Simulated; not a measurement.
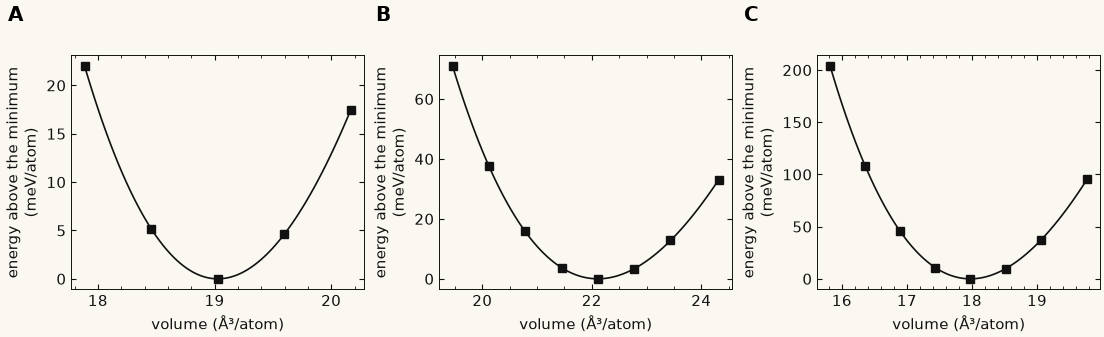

Each panel shows the energy above the minimum against volume for one of these solids: Ca₃PbO, Pm-3m (No. 221); SrSi₃Au, I4mm (No. 107); Ta₃Sb, Pm-3n (No. 223).

How it was computed, with an electronic-structure code: third-order Birch-Murnaghan fit to density functional energies at scaled volumes of the given relaxed cell, shape and atoms relaxed at each volume (as far as symmetry leaves them free); energies count from the fitted minimum; plane waves with PAW datasets, Γ-centred k mesh. Level: PBEsol, no spin polarisation.

Match the panels to the solids.

A is SrSi₃Au (energy above the minimum from 0.0 meV/atom to 22.0 meV/atom, V0 19.03 Å³/atom, B0 91.5 GPa); B is Ca₃PbO (energy above the minimum from 0.0 meV/atom to 71.0 meV/atom, V0 22.11 Å³/atom, B0 56.9 GPa); C is Ta₃Sb (energy above the minimum from 0.0 meV/atom to 203.9 meV/atom, V0 17.98 Å³/atom, B0 202 GPa).

For Ca₃PbO, limits of the calculation: the gap is small or closes, and spin-orbit coupling could change it.

Cost: 21 of the runs behind this (inputs of 5 to 8 atoms) took 2.7 to 60 s of wall time each (median 6.5 s), on 1 to 2 threads of various Arm Neoverse and Intel Xeon processors. The hosts were shared, and the program was a development build.
